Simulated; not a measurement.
The coordinates of a crystal:

```
CELL_PARAMETERS angstrom
5.34967 0.00000 0.00000
0.00000 3.08863 0.00000
-1.78322 0.00000 2.52186
ATOMIC_POSITIONS crystal
Al 0.00000 0.00000 0.00000
N 0.75000 0.00000 0.38736
Al 0.50000 0.50000 0.00000
N 0.25000 0.50000 0.38736
```

What does this file describe?

The stoichiometry is AlN. Its lattice is base-centred monoclinic, its space group Cm (No. 8). In the cell are 2 Al, 2 N, which makes 2 formula units. By contacts within bonding range, the coordination numbers are Al 3 and N 3.

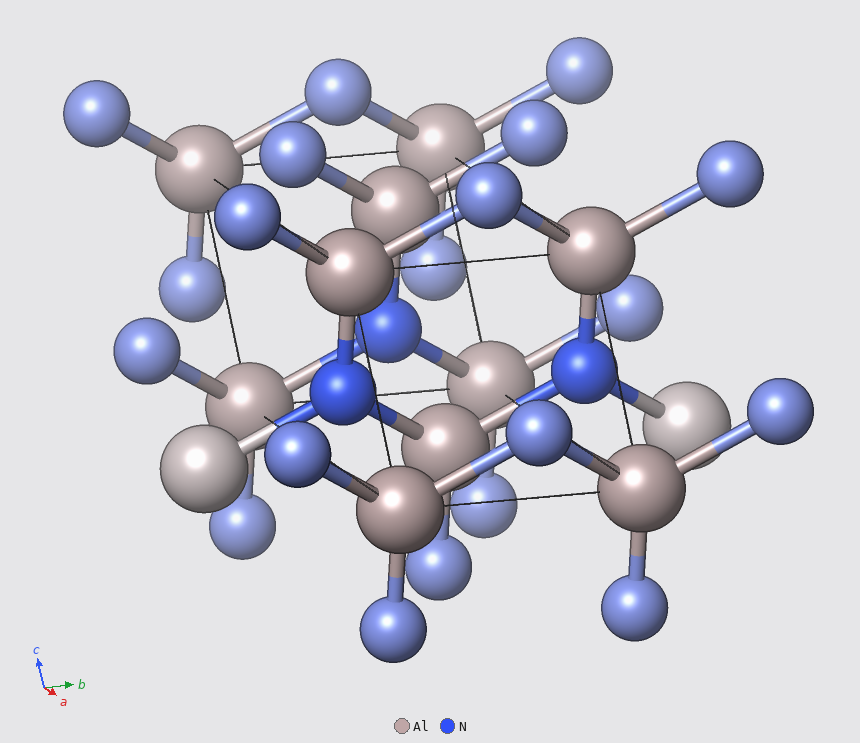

We look at a ball-and-stick model of the crystal slightly off an axis. The conventional unit cell is outlined; an atom on or near a face, edge or corner is repeated at each equivalent position. Bonded atoms from the next cells complete the picture, in fainter colours. Colours: aluminium light grey, nitrogen blue.

The model was built from a structure listed in the Materials Project. The cell was then strained or its atoms displaced on purpose. The program was used for an electronic-structure calculation on it.

At this level of theory the cell isn't at rest (compressed, at 26 GPa and force components up to 6.3 eV/Å), so its distances can differ from those at equilibrium, the more so the softer the solid.

Run time: the PBEsol single point behind this (2 atoms in its input) took 7.1 s of wall time on one thread of Intel Xeon at 2.7 GHz, with a peak memory of 0.38 GiB. The command was `dft run input.yaml --threads 1 --pin off --max-ram 2560MiB --backend cpu --events-out ev --progress --plain --runs-dir out`. The host was shared, so the time is rough. The program was a development build.
